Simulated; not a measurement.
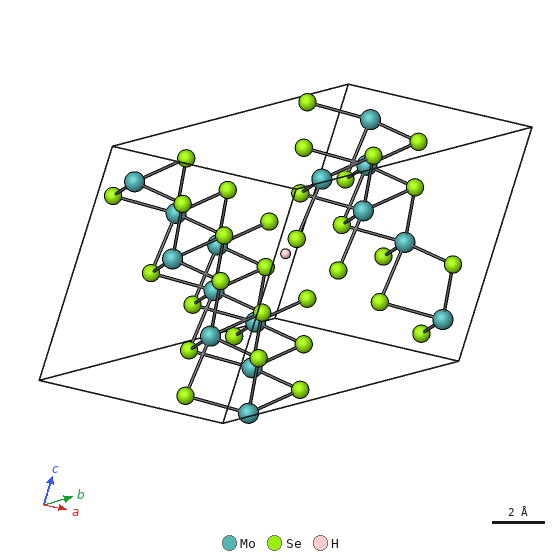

We look at a ball-and-stick model of the crystal from a general direction. The supercell is outlined; an atom on or near a face, edge or corner is repeated at each equivalent position. The host is MoSe2, in a cell of 39 sites, and the cell is neutral.

What kind of defect was put in?

Answer. An interstitial hydrogen atom. It has no bonds drawn to it. Some metal-metal contacts may not be counted.

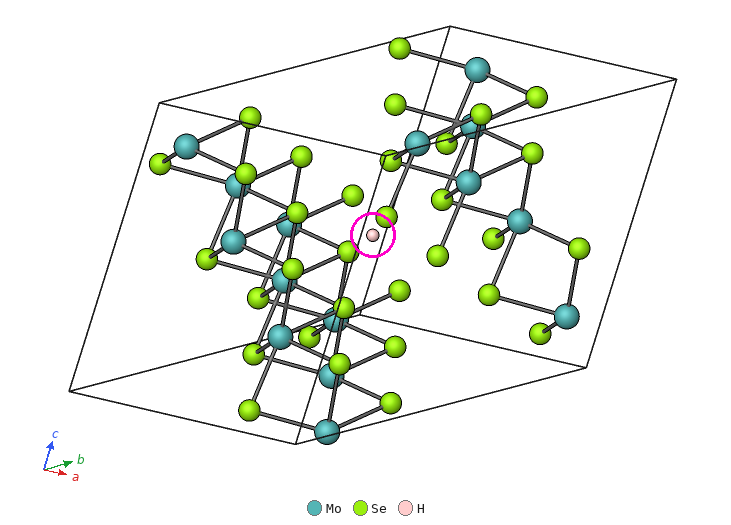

The same cell with a ring at the defect's site.

The starting point was a structure listed in the Materials Project, repeated into a supercell with a point defect put in. Earlier steps of the study, as a rule a relaxation of our own, may have changed the cell and positions, so they can lie some per cent off the listed ones. It was set up as input for a calculation with the program.

Timing: the PBE relaxation behind this (40 atoms in its input) was stopped at its time limit after 81 min of wall time on 4 threads of Intel Xeon at 2.5 GHz (Skylake/Cascade Lake), with a peak memory of 6.5 GiB. The machine was shared, so the time is rough. The program was a development build.
